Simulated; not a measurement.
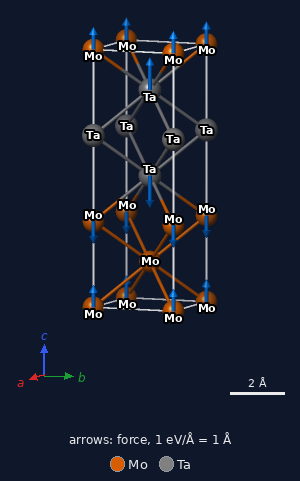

Starting geometry of crystalline TaMo (set up in P4/mmm) with the computed forces as blue arrows. The picture is a ball-and-stick view of the cell of the calculation, seen slightly off an axis.

Case: superlattice of 3 and 3 planes along [0 0 1].

These are results of DFT PBE, scalar-relativistic, plane waves, PAW, not measurements. Set-up: plane-wave cutoff 420 eV; k-point mesh 12 × 12 × 4; occupations gaussian; smearing width 0.1 eV; no spin polarisation; cell and atoms relaxed; force threshold 0.01 eV/Å; at most 45 steps.

Is this structure relaxed? If not, where do the atoms go?

Answer. It isn't relaxed: the largest force vector, on Ta atoms, is 1.23 eV/Å. The atoms end up moving mostly along the starting forces (cosine between the two patterns 1.00). After 4 accepted moves (6 points after the start) the energy has fallen by 30.6 meV per atom. Largest force component: 1.2 eV/Å at the start, 0.0026 eV/Å at the end. The pressure goes from −1.26 to 0.02 GPa. The line search rejected the trial step at point 1 of the run, counted from 0. The SCF was repeated once at an unchanged geometry on a basis and grid sized afresh for the cell, which shifted the energy by less than 0.05 meV per atom at most. The largest moves relative to the cell, 0.10 Å, are those of Ta atoms. By element the largest moves are Ta 0.10 Å, Mo 0.07 Å. The drawn cell changes as follows: a = b 3.240 → 3.219 Å (−0.6 %), c 9.719 → 9.795 Å (+0.8 %); the volume changes by −0.5 %. Some distances before and after: Ta–Ta 3.240 → 3.467 Å, Mo–Ta 3.240 → 3.340 Å, Mo–Ta 3.240 → 3.164 Å, Ta–Ta 2.806 → 2.861 Å. The space group stays P4/mmm (No. 123).

Run time: the PBE cell relaxation behind this (6 atoms in its input) took 4.1 min on 2 threads of Intel Xeon at 2.5 GHz (Skylake/Cascade Lake), with a peak memory of 0.64 GiB. The command was `dft run input.yaml --threads 2 --pin off --max-ram 5120MiB --backend cpu --events-out ev --progress --plain --runs-dir out`. The host was shared with other jobs. The program was a development build.
